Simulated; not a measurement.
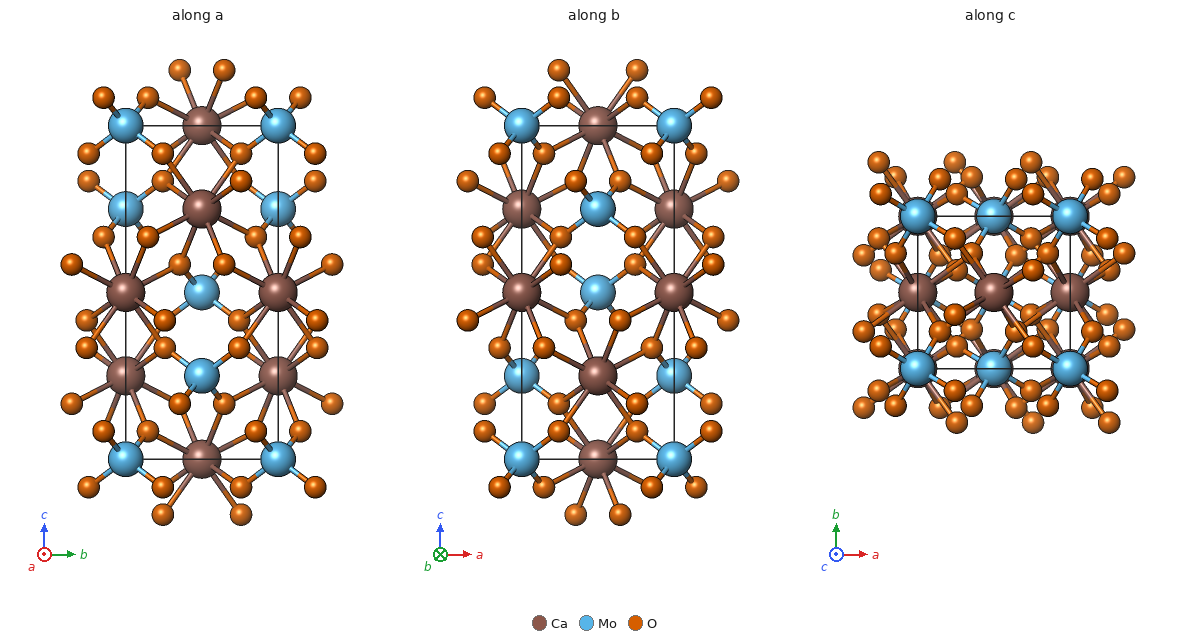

This ball-and-stick model is shown along the a axis, along the b axis and along the c axis. Thin lines show the conventional unit cell, with boundary atoms drawn in all their periodic places. Some neighbours outside the box are added.

The composition is CaMoO₄.

> How many neighbours does Mo have, and of what kind?

Each Mo has four O in a tetrahedral arrangement.

> Which atoms are bonded to Ca?

Each Ca has eight O.

> In how many dimensions do the bonds extend?

With all bonds counted the structure is a three-dimensional framework. Leaving out the bonds to Ca, what remains is separate MoO4 groups.

The structure was taken from a structure listed in the Materials Project. Earlier steps of the study may have refined or changed the cell and positions. A calculation with the program used it as input.

Run time: a run of the PBE single point behind this (24 atoms in its input) took 2.7 s of wall time on 8 threads of Arm Neoverse V1, with a peak memory of 0.86 GiB. The host was shared, so the time is rough. The program was a development build.
